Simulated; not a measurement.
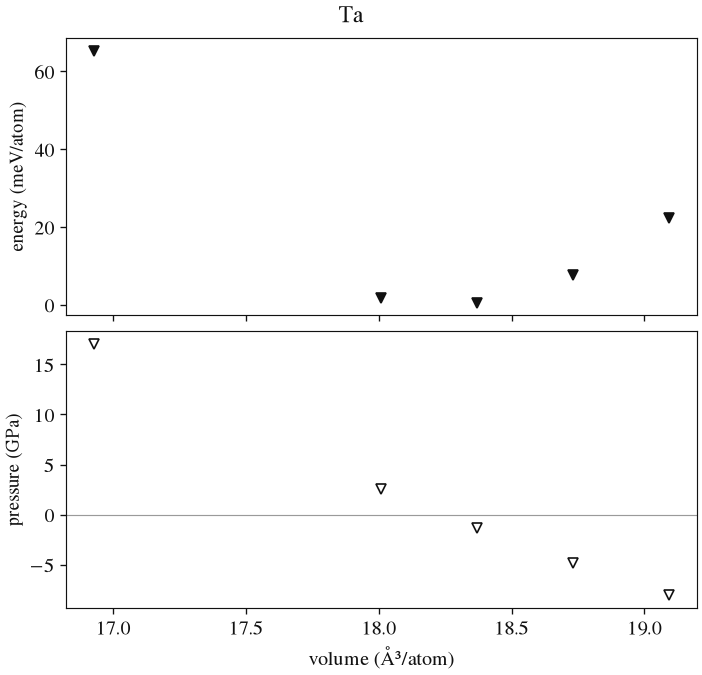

Plotted: energy and pressure against volume for Ta, space group Im-3m (No. 229).

Cell as given: a = 2.860 Å, b = 2.860 Å, c = 2.860 Å, α = 109.47°, β = 109.47°, γ = 109.47°; 1 atom.

Method: plane-wave DFT, no spin polarisation; energies at scaled volumes of the given cell, shape and fractions fixed, counted from the fit's minimum, third-order Birch-Murnaghan fit. Level: PBE.

- k mesh: 11×11×11
- occupations: Fermi–Dirac
- smearing width: 0.05 eV
- potentials: SPMS NC
- wave cutoff: 462.6 eV
- density cutoff: 1850 eV

The points at volume 17.29 Å³/atom and 17.65 Å³/atom are left out of the plot. What values does the calculation give there?

```csv
volume (Å³/atom),energy (meV/atom),pressure (GPa)
17.29,33.05,11.70
17.65,12.29,6.86
```

Cost: the PBE equation of state behind this needed 2.9 s of wall time on 2 threads of Arm Neoverse V2. The host was shared, and the program was a development build.
